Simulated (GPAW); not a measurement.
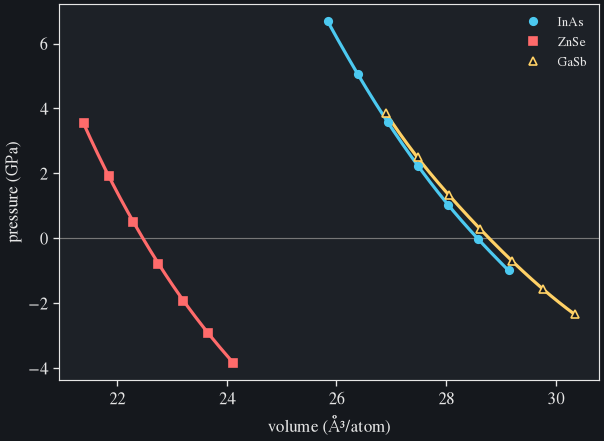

Calculation (GPAW 26.7.0): PAW DFT in plane waves, on a grid or in atomic orbitals, no spin polarisation; energies at scaled volumes of the given cell, shape and fractions fixed, counted from the fit's minimum, third-order Birch-Murnaghan fit. Level: BLYP with D3(BJ).

| setting | value |
| --- | --- |
| occupations | Fermi–Dirac |
| smearing width | 0.05 eV |
| potentials | PAW data sets made by gpaw setup for the functional |
| wave cutoff | 600 eV |

Caption: Pressure against volume, with one curve for each compound, for GaSb, InAs and ZnSe (all in space group F-43m (No. 216)).

Settings that differ: InAs: k mesh 6×6×6; ZnSe: k mesh 7×7×7; GaSb: k mesh 6×6×6.

The fitted equilibrium volumes, smallest first, are ZnSe 22.478, InAs 28.583, GaSb 28.793 Å³/atom. The fitted bulk moduli, smallest first, are GaSb 49.4, InAs 53.6, ZnSe 63.9 GPa. For InAs, the pressure falls from 6.69 GPa at volume 25.84 Å³/atom to −0.99 GPa at 29.14 Å³/atom, and changes sign near 28.57 Å³/atom. For ZnSe, the pressure falls from 3.54 GPa at volume 21.39 Å³/atom to −3.84 GPa at 24.12 Å³/atom, and changes sign near 22.48 Å³/atom. For GaSb, the pressure falls from 3.85 GPa at volume 26.91 Å³/atom to −2.34 GPa at 30.34 Å³/atom, and changes sign near 28.79 Å³/atom.

Cost: 3 timed runs behind this (BLYP+D3(BJ) equation of state; inputs of 2 atoms) took 23 to 41 s of wall time each, on one thread of AMD EPYC 9R45 (Zen 5) or Intel Xeon 6975P-C (Granite Rapids). The hosts were shared with other jobs.
